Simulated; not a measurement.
# CoPd (R-3m): reference runs

How does CoPd come out in PBEsol? The cell is run as given and disturbed.

All numbers are computed with an electronic-structure code; they aren't measurements. Logs are shortened: lines on timing, memory, paths and dates and some standing lists are left out, and cuts for length are marked.

## 1. The crystal as given

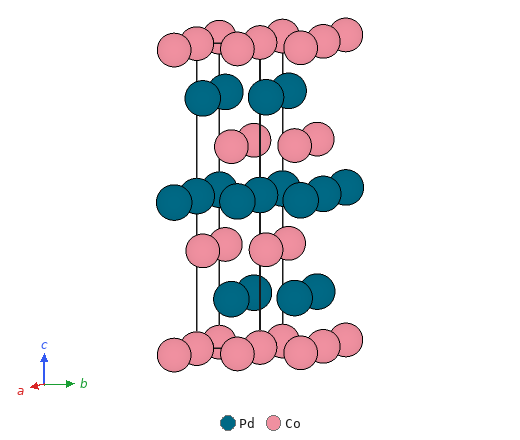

The structure, seen slightly off an axis (palladium blue, cobalt pink).

The cell comes from a database or a generator and needn't be the stable form of this composition.

## 2. Single point, PBEsol, collinear spin, ferromagnetic start

input.yaml reads:

```yaml
crystal:
  lattice:
    - [1.3459330638, 0.7770748167, 4.2939193827]
    - [-1.3459330638, 0.7770748167, 4.2939193827]
    - [0.0, -1.5541496334, 4.2939193827]
  atoms:
    - { symbol: Pd, position: [0.5, 0.5, 0.5] }
    - { symbol: Co, position: [0.0, 0.0, 0.0], spin: 2.0 }
hamiltonian:
  xc: pbesol
  pseudopotentials: { kind: paw }
magnetization:
  spin_polarized: true
kpoints:
  mp_grid: { grid: [11, 11, 11] }
scf:
  occupations: { method: fermi_dirac, width: 0.05 }
output:
  forces: true
  stress: true
  eigenvalues: true
```

Potentials or basis: built-in PAW.

Run with:

```bash
> dft run input.yaml --threads 2 --pin off --max-ram 5632MiB --backend cpu --events-out ev --progress --plain --runs-dir out
```

What it wrote:

```text
Warning: RAYON_NUM_THREADS=2 ignored (pool sized by the plan → 2); use --threads N
basis.fft_grid_basis auto: the FFT boxes are laid along the combinations [[1, 0, -1], [0, 1, -1], [0, 0, 1]] of the cell's own vectors, 2.692, 2.692 and 4.567 Å long. The dense box has 18×18×32 points. Along the cell's own vectors, as sized, it would have 32×32×32, 3.16 times as many. Of the 12 symmetry operations that the crystal satisfies within crystal.symmetry.tolerance (time reversal apart; of a slab, those that keep its plane) the dense box along the cell's own vectors carries 12, and the one as laid loses 8 of those. basis.fft_grid_basis: typed keeps the cell's own vectors: state it where this run's energies or levels are differenced outside the engine with another run's, or held beside a run that keeps those vectors.
Engine: dft, x86_64-unknown-linux-gnu
Pseudopotentials: kind: paw
Pseudopotential: Pd, paw, valence charge 18, recommended cutoff 420 eV (normal), Pd.paw
Pseudopotential: Co, paw, valence charge 17, recommended cutoff 420 eV (normal), Co.paw
Functional definition: PBEsol
  exchange = pbesol_x
  correlation = pbesol_c
Crystal: 2 atoms, lattice volume = 26.946 Å³
Basis set: ecut = 420 eV, 537 PW (Γ), FFT grids on a1−a3, a2−a3, a3, exchange–correlation on 36×36×64 points (8 copies of the dense FFT grid, shifted against one another)
Bands: 23, of which v1, the nominal top of the filled ones, is band 18 counted from 1 (17 counted from 0)
Symmetry: 12 space group operations
Space group: R-3m (ITA 166), of the structure as read, at distance tolerance 3.0e-5 Å
Magnetic group: BNS 166.97 (UNI 1327), of the structure as read, at distance tolerance 3.0e-5 Å
k-points: 146 of 1331
Non-local potential: Pd, projectors of the file, l = 0: 2, l = 1: 2, l = 2: 2, l = 3: 1
Non-local potential: Co, projectors of the file, l = 0: 3, l = 1: 2, l = 2: 3, l = 3: 1
PAW form: soft (Blöchl's): semilocal exchange-correlation on the pseudo side does not see the compensation charge
PAW frozen core: Pd, regenerated for the run's functional, and the local potential with it (the file was generated under x = pbe(κ = 0.804, μ = 0.2195149727645171), c = pbe(β = 0.06672455060314922))
PAW frozen core: Co, regenerated for the run's functional, and the local potential with it (the file was generated under x = pbe(κ = 0.804, μ = 0.2195149727645171), c = pbe(β = 0.06672455060314922))
PAW one-centre angular grid: Pd, 590 points (default); XC on 64 Gauss nodes
PAW one-centre angular grid: Co, 590 points (default); XC on 64 Gauss nodes
Initial density: superposition of atomic densities (chi_scale 0.1, normalization cell)
Starting moments: Σ|m| = 2 μB on 1 of 2 sites
Initial wavefunctions: pseudopotential atomic-orbital guess
Functional: x = pbesol(κ = 0.804, μ = 0.12345679012345678), c = pbesol(β = 0.046)
SCF iter   1: F=—  HF=-12001.140583 eV  |F-HF|=—  |Δ(HF+E_count)|=         —  Δρ=1.75e-1 (↑1.17e-1 ↓1.75e-1)  dr2=3.42e1  dr2_m=8.78e-1  M=1.324 μB ∫|m|=1.378 μB  β_m=0.30  ethr=3.10e-3  ⟨swp⟩=5.5  Hψ=26535  notcnv=0
Mixer restart at iter 1: flushing history
preconditioner: auto → none  [metal: Δε(μ)=0.001 eV  Ē_g=8.786 eV  σ=0.050 eV  W_gap=0.00  n_scr=8 (ndim 8)  ℏωp=31.2 eV  f_vac=0.000  D(μ)=3.13/eV (n_scr^D=36)  sad-step TF]
SCF iter   2: F=—  HF=-11999.924925 eV  |F-HF|=—  |Δ(HF+E_count)|=    1.22e0  Δρ=6.65e-2 (↑3.57e-2 ↓6.65e-2)  dr2=4.91e0  dr2_m=1.01e-1  M=1.986 μB ∫|m|=2.072 μB  β_m=0.35  ethr=3.10e-3  ⟨swp⟩=2.9  Hψ=14914  notcnv=0  defer=49
SCF iter   3: F=—  HF=-11999.463655 eV  |F-HF|=—  |Δ(HF+E_count)|=   4.61e-1  Δρ=5.02e-2 (↑4.07e-2 ↓5.02e-2)  dr2=5.40e-1  dr2_m=3.35e-1  M=2.184 μB ∫|m|=2.318 μB  β_m=0.39  ethr=3.10e-3  ⟨swp⟩=2.9  Hψ=13442  notcnv=0  defer=54
SCF iter   4: F=—  HF=-11999.474171 eV  |F-HF|=—  |Δ(HF+E_count)|=   1.05e-2  Δρ=5.36e-2 (↑1.68e-2 ↓5.36e-2)  dr2=6.45e-1  dr2_m=2.04e-1  M=2.206 μB ∫|m|=2.362 μB  β_m=0.36  ethr=1.54e-3  ⟨swp⟩=2.7  Hψ=12836  notcnv=0  defer=77
SCF iter   5: F=—  HF=-11999.372897 eV  |F-HF|=—  |Δ(HF+E_count)|=   1.01e-1  Δρ=1.79e-2 (↑1.38e-2 ↓1.79e-2)  dr2=1.54e-2  dr2_m=5.99e-2  M=2.194 μB ∫|m|=2.360 μB  β_m=0.60  ethr=1.54e-3  ⟨swp⟩=2.2  Hψ=9695  notcnv=0  defer=79
SCF iter   6: F=—  HF=-11999.378681 eV  |F-HF|=—  |Δ(HF+E_count)|=   5.78e-3  Δρ=9.04e-3 (↑2.66e-3 ↓9.04e-3)  dr2=1.83e-2  dr2_m=7.77e-3  M=2.188 μB ∫|m|=2.386 μB  β_m=0.57  ethr=4.40e-5  ⟨swp⟩=2.1  Hψ=13615  notcnv=0  defer=78
SCF iter   7: F=—  HF=-11999.382819 eV  |F-HF|=—  |Δ(HF+E_count)|=   4.14e-3  Δρ=6.39e-3 (↑2.00e-3 ↓6.39e-3)  dr2=1.70e-2  dr2_m=2.04e-3  M=2.186 μB ∫|m|=2.382 μB  β_m=0.78  ethr=4.40e-5  ⟨swp⟩=1.3  Hψ=6820  notcnv=0  defer=78
SCF iter   8: F=—  HF=-11999.386787 eV  |F-HF|=—  |Δ(HF+E_count)|=         —  Δρ=9.57e-4 (↑9.57e-4 ↓6.45e-4)  dr2=6.15e-5  dr2_m=1.48e-4  M=2.186 μB ∫|m|=2.389 μB  β_m=0.78  ethr=4.40e-5  ⟨swp⟩=2.0  Hψ=9412  notcnv=0  defer=78
Mixer restart at iter 8: flushing history
SCF iter   9: F=—  HF=-11999.386819 eV  |F-HF|=—  |Δ(HF+E_count)|=   3.21e-5  Δρ=7.44e-4 (↑2.86e-4 ↓7.44e-4)  dr2=1.67e-4  dr2_m=1.86e-5  M=2.186 μB ∫|m|=2.391 μB  β_m=0.78  ethr=1.76e-7  ⟨swp⟩=2.0  Hψ=12674  notcnv=0  defer=78
SCF iter  10: F=—  HF=-11999.386865 eV  |F-HF|=—  |Δ(HF+E_count)|=   4.57e-5  Δρ=1.29e-3 (↑7.83e-4 ↓1.29e-3)  dr2=8.89e-4  dr2_m=2.35e-5  M=2.185 μB ∫|m|=2.390 μB  β_m=0.51  ethr=1.76e-7  ⟨swp⟩=2.0  Hψ=12058  notcnv=0  defer=78  recentre
SCF iter  11: F=—  HF=-11999.386787 eV  |F-HF|=—  |Δ(HF+E_count)|=   7.76e-5  Δρ=1.66e-4 (↑1.31e-4 ↓1.66e-4)  dr2=2.03e-5  dr2_m=2.07e-6  M=2.185 μB ∫|m|=2.391 μB  β_m=0.43  ethr=1.76e-7  ⟨swp⟩=2.0  Hψ=12242  notcnv=0  defer=78
SCF iter  12: F=—  HF=-11999.386785 eV  |F-HF|=—  |Δ(HF+E_count)|=   1.96e-6  Δρ=6.31e-5 (↑2.08e-5 ↓6.31e-5)  dr2=1.43e-6  dr2_m=2.94e-7  M=2.185 μB ∫|m|=2.391 μB  β_m=0.46  ethr=5.80e-8  ⟨swp⟩=2.1  Hψ=8765  notcnv=0  defer=78
SCF iter  13: F=—  HF=-11999.386785 eV  |F-HF|=—  |Δ(HF+E_count)|=   1.87e-7  Δρ=3.17e-5 (↑1.41e-5 ↓3.17e-5)  dr2=3.73e-7  dr2_m=6.43e-8  M=2.185 μB ∫|m|=2.391 μB  β_m=0.59  ethr=4.08e-9  ⟨swp⟩=1.1  Hψ=6769  notcnv=0  defer=78
SCF iter  14: F=—  HF=-11999.386786 eV  |F-HF|=—  |Δ(HF+E_count)|=   6.19e-8  Δρ=4.15e-6 (↑2.37e-6 ↓4.15e-6)  dr2=1.24e-9  dr2_m=2.34e-9  M=2.185 μB ∫|m|=2.391 μB  β_m=0.79  ethr=1.07e-9  ⟨swp⟩=2.1  Hψ=7930  notcnv=0  defer=78
SCF iter  15: F=-11999.386786 eV  HF=-11999.386786 eV  |F-HF|=3.17e-10  |Δ(HF+E_count)|=   1.68e-9  Δρ=1.10e-6 (↑4.21e-7 ↓1.10e-6)  dr2=3.36e-10  dr2_m=3.37e-11  M=2.185 μB ∫|m|=2.391 μB  ethr=3.53e-12  ⟨swp⟩=2.4  Hψ=21519  notcnv=0
SCF 1 converged in 15 iterations: F = -11999.386786 eV  dr2 = 3.36e-10
the search or the solves at the SCF's close seem to have found levels that the self-consistency loop had missed (the run counts 1). By its estimate they hold under 1e-12 electrons; where the run keeps them, the occupations were computed again with them
SCF converged after 15 iterations
Magnetization: 2.1853 μB (18.5927 up, 16.4073 down)
Absolute magnetization: 2.3916 μB (∫|ρ↑−ρ↓|, with the PAW one-centre terms)
Spin contamination: 0.0621 ħ² per cell (⟨S²⟩ above its minimum at these occupations)
Per-site moments (μB) at R_I (Å): [(0.2998028714837666, 1.0933053176178817), (1.9783224298318718, 1.0933053176178817)]
Free energy (F): -11999.386786 eV
Harris-Foulkes:  -11999.386786 eV  (|F-HF|=3.17e-10)
Internal energy: -11999.370225 eV  (E = F + TS)
E sigma→0 (E₀):  -11999.378505 eV
Entropy (-TS):   -0.016561 eV (-8.280 meV/atom)
Fermi energy:    18.335892 eV
--- Per-component energies (eV) ---
  E_band       = -419.924866
  E_kinetic    = 962.546450
  E_local      = -4758.310461  (includes V_loc(G=0)·N_el)
  E_nonlocal   = 677.064650
  E_hartree    = 1964.716524
  E_xc         = -323.890547
  E_vxc        = -413.620403  (∫ρ·V_xc dr)
  E_paw        = -5167.848660  (= ΣΔE_a)
  E_vpaw       = -817.039556  (= ΣTr[D̂ρ^β])
  E_aug_tail   = 0.000257  (compensation charges beyond the density's cutoff)
  E_ewald      = -5354.139383
  E_core_change = 0.490943  (= ΣΔE_core)
  E_smearing   = -0.016561  (= −TS)
  E_closure    = 0.000000  (closes the sum)
  Σ components = -11999.386786   (vs F -11999.386786, Δ=0.00e0)
--- Forces (eV/Å), atoms counted from 1 ---
  atom   1  Pd     0.00000000     0.00000000    -0.00000000
  atom   2  Co    -0.00000000     0.00000000     0.00000000
  max |Σ_I F_I| component: 1.01e-28 eV/Å
--- Stress (GPa, compression-positive) ---
      -10.534654       0.000000       0.000000
        0.000000     -10.534654      -0.000000
        0.000000      -0.000000      -9.150455
  P = ⅓ Tr σ = -10.0733 GPa (-100.733 kbar)
--- Band table (eV; the first three rows and the last of 292) ---
  k-point 0 ↑: bands = ["-77.5913", "-66.3258", "-41.0729", "-40.8851", "-40.8851", "-32.1349", "-31.8184", "-31.8184", "10.2262", "12.7396", "14.9364", "14.9364", "15.4725", "15.4725", "15.5189", "16.5557", "16.5557", "17.5288", "17.5288", "18.5908", "24.6012", "35.2904", "37.3267"]
  k-point 1 ↑: bands = ["-77.5903", "-66.3219", "-41.0717", "-40.8932", "-40.8872", "-32.1310", "-31.8505", "-31.8262", "10.4960", "12.9298", "14.8155", "15.0917", "15.3443", "15.5443", "15.5811", "16.4641", "16.5901", "16.6983", "17.4679", "19.6724", "24.6946", "35.1821", "36.6013"]
  k-point 2 ↑: bands = ["-77.5877", "-66.3115", "-41.0686", "-40.9150", "-40.8926", "-32.1204", "-31.9360", "-31.8470", "11.2534", "13.3952", "14.5706", "14.9446", "15.4503", "15.7015", "15.7874", "15.8637", "16.3489", "16.7215", "17.3066", "21.1899", "25.0915", "32.4639", "35.8063"]
  k-point 145 ↓: bands = ["-75.2578", "-66.0618", "-38.7479", "-38.6315", "-38.6247", "-31.8265", "-31.6081", "-31.5837", "12.3274", "12.6354", "14.9163", "15.2137", "15.5758", "16.4714", "16.9423", "17.6461", "17.6976", "17.8390", "18.6230", "18.7440", "31.9675", "33.7990", "35.7310"]
```

It took 11 s on 2 threads of AMD EPYC 7R13 (Zen 3), shared host; peak memory 0.48 GiB.

What came out:

```
Free energy            : -11999.3868 eV
Pressure               : -10.1 GPa
Band gap on the k mesh : none (metal or under the smearing width)
Net moment             : 2.19 μB per cell
Absolute moment        : 2.39 μB per cell
Site moments           : Pd +0.30; Co +1.98 μB
```

## 3. Single point, PBEsol, collinear spin, ferromagnetic start (atoms moved at random, drawn with an rms of 0.05 Å)

Changes to input.yaml since step 2:

```diff
@@ -6,4 +6,4 @@
   atoms:
-    - { symbol: Pd, position: [0.5, 0.5, 0.5] }
-    - { symbol: Co, position: [0.0, 0.0, 0.0], spin: 2.0 }
+    - { symbol: Pd, position: [0.482792, 0.498359, 0.515809] }
+    - { symbol: Co, position: [-0.017522, 0.002953, 0.007425], spin: 2.0 }
 hamiltonian:
@@ -21 +21,5 @@
   eigenvalues: true
+  write_density: true
+  write_potential: true
+  elf: true
+  volumetric_format: npy
```

Potentials or basis: built-in PAW.

Run with:

```bash
> dft run input.yaml --threads 2 --pin off --max-ram 5632MiB --backend cpu --events-out ev --progress --plain --runs-dir out
```

Run time: 68 s. Hardware: 2 threads of AMD EPYC 7R13 (Zen 3), shared host; peak memory 1 GiB.

The run converged. Its results:

```yaml
Free_energy: -11999.3855 eV
Pressure: -10.0 GPa
Largest_force: 0.121 eV/Å
Band_gap_on_the_k_mesh: none (metal or under the smearing width)
Net_moment: 2.19 μB per cell
Absolute_moment: 2.39 μB per cell
Site_moments: Pd +0.30; Co +1.98 μB
```

Forces in eV/Å, atoms in the order of the input:
```
Pd  -0.011  0.027 -0.118
Co   0.011 -0.027  0.118
```

Stress tensor (GPa, compression positive):
```
-10.49  -0.01   0.02
 -0.01 -10.52  -0.02
  0.02  -0.02  -9.09
```

Levels at points of the mesh, in eV from the Fermi level:
Spin up:
| k point | band 17 | band 18 | band 19 | band 20 | band 21 | band 22 |
| --- | --- | --- | --- | --- | --- | --- |
| (0.00, 0.00, 0.00) | -1.78 | -0.81 | -0.81 | 0.26 | 6.26 | 16.95 |
Spin down:
```tsv
k point	band 12	band 13	band 14	band 15	band 16	band 17	band 18	band 19	band 20	band 21
(0.00, 0.00, 0.00)	-3.07	-1.84	-1.84	-1.41	-0.22	-0.22	0.29	0.74	0.74	6.85
```

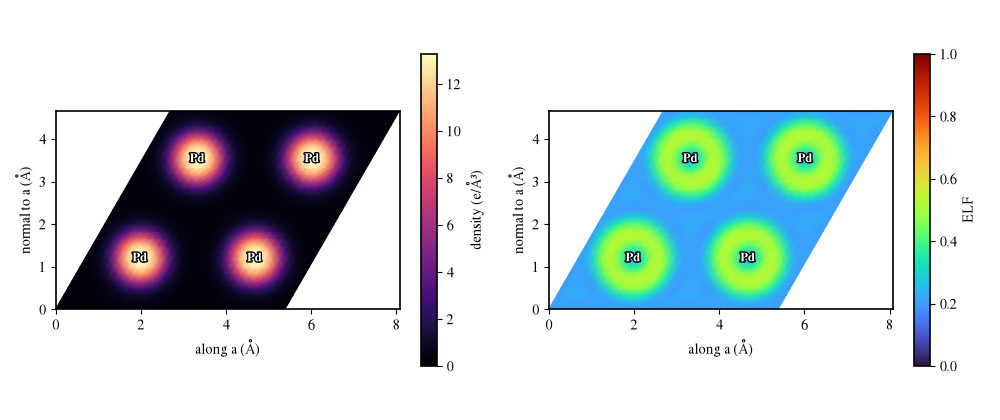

Density (left) and ELF (right) in the ac plane at y = 0.497 (fractional), which holds Pd. Only atoms in the plane are labelled. Both are smooth pseudo-fields of the valence electrons: close to the nuclei they are not physical.

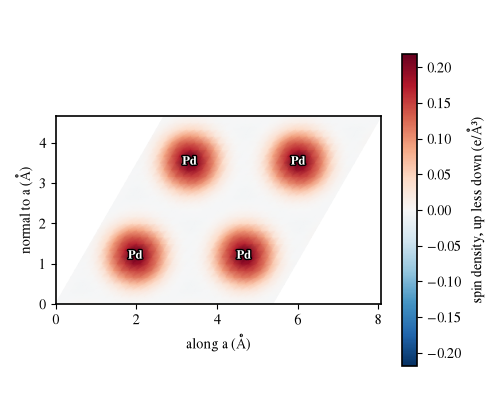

Spin density in the ac plane at y = 0.497 (fractional), which holds Pd.
